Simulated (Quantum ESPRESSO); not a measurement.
**Fields calculation of Pb**

System: Pb (1 atom in the cell).
Method: Kohn-Sham DFT of a periodic cell, WC, spin-orbit coupling, PseudoDojo 0.4 FR PBE stringent, no spin polarisation (Quantum ESPRESSO 7.5).

The structure derives from an entry of the Crystallography Open Database. Some settings of this run were made unusual or wrong on purpose.

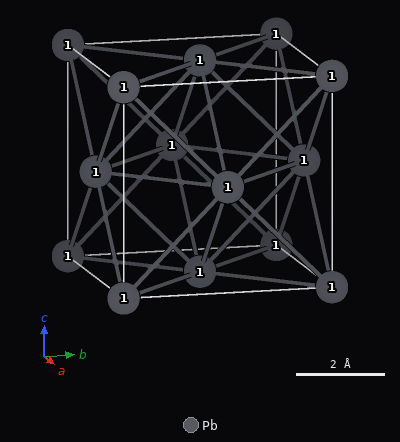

Figure 1. The input geometry (ball-and-stick view of the cell 4 times as large as that of the calculation, set on its symmetry axes, seen slightly off an axis; atoms are numbered from 1 in the order of the input).

**Input**
```
&CONTROL
  calculation = 'scf'
  prefix = 'pwscf'
  outdir = './tmp'
  pseudo_dir = './pseudo'
  tprnfor = .true.
  tstress = .true.
  disk_io = 'low'
/
&SYSTEM
  ibrav = 0
  nat = 1
  ntyp = 1
  ecutwfc = 90
  nbnd = 36
  input_dft = 'wc'
  occupations = 'smearing'
  smearing = 'fd'
  degauss = 0.00367493
  noncolin = .true.
  lspinorb = .true.
/
&ELECTRONS
  conv_thr = 2d-10
  electron_maxstep = 100
  mixing_beta = 0.5
/
ATOMIC_SPECIES
Pb   207.2000 Pb.upf
CELL_PARAMETERS angstrom
   0.0000000000    2.4750200000    2.4750200000
   2.4750200000    0.0000000000    2.4750200000
   2.4750200000    2.4750200000    0.0000000000
ATOMIC_POSITIONS crystal
Pb     0.0000000000    0.0000000000    0.0000000000
K_POINTS automatic
1 1 1 0 0 0
```

Run on 1 thread of AMD EPYC (Zen 3), 24 GiB of memory available, shared host.

Launched with:
```bash
OMP_NUM_THREADS=1 pw.x -in pw.in > pw.out
```

**Log**
```
This program is part of the open-source Quantum ESPRESSO suite
     for quantum simulation of materials; please cite
         "P. Giannozzi et al., J. Phys.:Condens. Matter 21 395502 (2009);
         "P. Giannozzi et al., J. Phys.:Condens. Matter 29 465901 (2017);
         "P. Giannozzi et al., J. Chem. Phys. 152 154105 (2020);
          URL
     in publications or presentations arising from this work. More details at

     IMPORTANT: XC functional enforced from input :
     Exchange-correlation= WC
                           (   1   4  11   4   0   0   0)
     Any further DFT definition will be discarded
     Please, verify this is what you really want

     Message from routine setup:
     using ibrav=0 with symmetry is DISCOURAGED, use correct ibrav instead

     G-vector sticks info
     --------------------
     sticks:   dense  smooth     PW     G-vecs:    dense   smooth      PW
     Sum        1069    1069    265                23505    23505    2891

     Using Slab Decomposition

     bravais-lattice index     =            0
     lattice parameter (alat)  =       6.6144  a.u.
     unit-cell volume          =     204.6269 (a.u.)^3
     number of atoms/cell      =            1
     number of atomic types    =            1
     number of electrons       =        22.00
     number of Kohn-Sham states=           36
     kinetic-energy cutoff     =      90.0000  Ry
     charge density cutoff     =     360.0000  Ry
     scf convergence threshold =      2.0E-10
     mixing beta               =       0.5000
     number of iterations used =            8  plain     mixing
     Exchange-correlation= WC
                           (   1   4  11   4   0   0   0)
     Non magnetic calculation with spin-orbit

     celldm(1)=   6.614432  celldm(2)=   0.000000  celldm(3)=   0.000000
     celldm(4)=   0.000000  celldm(5)=   0.000000  celldm(6)=   0.000000

     crystal axes: (cart. coord. in units of alat)
               a(1) = (   0.000000   0.707107   0.707107 )
               a(2) = (   0.707107   0.000000   0.707107 )
               a(3) = (   0.707107   0.707107   0.000000 )

     reciprocal axes: (cart. coord. in units 2 pi/alat)
               b(1) = ( -0.707107  0.707107  0.707107 )
               b(2) = (  0.707107 -0.707107  0.707107 )
               b(3) = (  0.707107  0.707107 -0.707107 )

     PseudoPot. # 1 for Pb read from file:
     Pb.upf
     Pseudo is Norm-conserving + core correction, Zval = 22.0
     Generated using ONCVPSP code by D. R. Hamann
     Using radial grid of 1782 points, 10 beta functions with:
                l(1) =   0
                l(2) =   0
                l(3) =   1
                l(4) =   1
                l(5) =   1
                l(6) =   1
                l(7) =   2
                l(8) =   2
                l(9) =   2
               l(10) =   2

     atomic species   valence    mass     pseudopotential
     Pb               22.00   207.20000     Pb( 1.00)

     48 Sym. Ops., with inversion, found

   Cartesian axes

     site n.     atom                  positions (alat units)
         1        Pb     tau(   1) = (   0.0000000   0.0000000   0.0000000  )

     number of k points=     1  Fermi-Dirac smearing, width (Ry)=  0.0037
                       cart. coord. in units 2pi/alat
        k(    1) = (   0.0000000   0.0000000   0.0000000), wk =   1.0000000

     Dense  grid:    23505 G-vectors     FFT dimensions: (  40,  40,  40)

     Initial potential from superposition of free atoms

     starting charge      21.9974, renormalised to      22.0000
     Starting wfcs are   26 randomized atomic wfcs +   10 random wfcs

     Self-consistent Calculation

     iteration #  1     ecut=    90.00 Ry     beta= 0.50
     Davidson diagonalization with overlap
     ethr =  1.00E-02,  avg # of iterations =  9.0

     Threshold (ethr) on eigenvalues was too large:
     Diagonalizing with lowered threshold

     Davidson diagonalization with overlap
     ethr =  7.17E-05,  avg # of iterations =  7.0

     total energy              =    -419.31659069 Ry
     estimated scf accuracy    <       0.01608074 Ry

     iteration #  2     ecut=    90.00 Ry     beta= 0.50
     Davidson diagonalization with overlap
     ethr =  7.31E-05,  avg # of iterations =  1.0

     total energy              =    -419.31799111 Ry
     estimated scf accuracy    <       0.00378670 Ry

     iteration #  3     ecut=    90.00 Ry     beta= 0.50
     Davidson diagonalization with overlap
     ethr =  1.72E-05,  avg # of iterations =  2.0

     total energy              =    -419.31814919 Ry
     estimated scf accuracy    <       0.00002167 Ry

     iteration #  4     ecut=    90.00 Ry     beta= 0.50
     Davidson diagonalization with overlap
     ethr =  9.85E-08,  avg # of iterations =  2.0

     total energy              =    -419.31815395 Ry
     estimated scf accuracy    <       0.00000250 Ry

     iteration #  5     ecut=    90.00 Ry     beta= 0.50
     Davidson diagonalization with overlap
     ethr =  1.13E-08,  avg # of iterations =  2.0

     total energy              =    -419.31815425 Ry
     estimated scf accuracy    <       0.00000032 Ry

     iteration #  6     ecut=    90.00 Ry     beta= 0.50
     Davidson diagonalization with overlap
     ethr =  1.44E-09,  avg # of iterations =  2.0

     total energy              =    -419.31815437 Ry
     estimated scf accuracy    <       0.00000014 Ry

     iteration #  7     ecut=    90.00 Ry     beta= 0.50
     Davidson diagonalization with overlap
     ethr =  6.34E-10,  avg # of iterations =  2.0

     total energy              =    -419.31815438 Ry
     estimated scf accuracy    <          7.8E-09 Ry

     iteration #  8     ecut=    90.00 Ry     beta= 0.50
     Davidson diagonalization with overlap
     ethr =  3.55E-11,  avg # of iterations =  2.0

     total energy              =    -419.31815438 Ry
     estimated scf accuracy    <          7.4E-10 Ry

     iteration #  9     ecut=    90.00 Ry     beta= 0.50
     Davidson diagonalization with overlap
     ethr =  3.36E-12,  avg # of iterations =  2.0

     End of self-consistent calculation

          k = 0.0000 0.0000 0.0000 (  2891 PWs)   bands (ev):

  -125.1978-125.1978 -83.6290 -83.6290 -61.2924 -61.2924 -61.2924 -61.2924
    -4.3491  -4.3491  -4.3491  -4.3491  -1.8994  -1.8994  -1.7617  -1.7617
    -1.7617  -1.7617   1.8884   1.8884  18.5646  18.5646  21.8106  21.8106
    21.8106  21.8106  23.2906  23.2906  25.1069  25.1069  26.0330  26.0330
    26.0330  26.0330  26.3986  26.3986

     the Fermi energy is    20.3417 ev

!    total energy              =    -419.31815438 Ry
     estimated scf accuracy    <          3.8E-12 Ry
     smearing contrib. (-TS)   =      -0.00000000 Ry
     internal energy E=F+TS    =    -419.31815438 Ry

     The total energy is F=E-TS. E is the sum of the following terms:
     one-electron contribution =    -227.59305072 Ry
     hartree contribution      =     113.41155836 Ry
     xc contribution           =     -67.90969214 Ry
     ewald contribution        =    -237.22696988 Ry

     convergence has been achieved in   9 iterations

     Forces acting on atoms (cartesian axes, Ry/au):

     atom    1 type  1   force =     0.00000000    0.00000000    0.00000000

     Total force =     0.000000     Total SCF correction =     0.000000

     Computing stress (Cartesian axis) and pressure

          total   stress  (Ry/bohr**3)                   (kbar)     P=      346.72
   0.00235698  -0.00000000  -0.00000000          346.72       -0.00       -0.00
  -0.00000000   0.00235698  -0.00000000           -0.00      346.72       -0.00
  -0.00000000  -0.00000000   0.00235698           -0.00       -0.00      346.72

=------------------------------------------------------------------------------=
   JOB DONE.
=------------------------------------------------------------------------------=
```

**What the run reported**

- outcome: converged
- space group (tolerance 0.01 Å): Fm-3m (225)
- electrons treated: 22
- free energy: −5705.1141 eV
- Fermi energy of the self-consistent step: 20.342 eV
- gap on the k-point mesh: 3.25 eV
- pressure: 34.67 GPa
- largest force (length of the vector): under 0.001 eV/Å
- wall time: 3 s
- peak memory: 0.1 GiB

**Diagnosis**

Some settings of this run were drawn to be unusual or wrong (k set to [1, 1, 1] (from [9, 9, 9])). It converged; results that depend on the unusual settings are not reference values. Further notes kept with the run: potentials made for another functional. Points of doubt noted for this run: coarse mesh; potentials made for another functional.
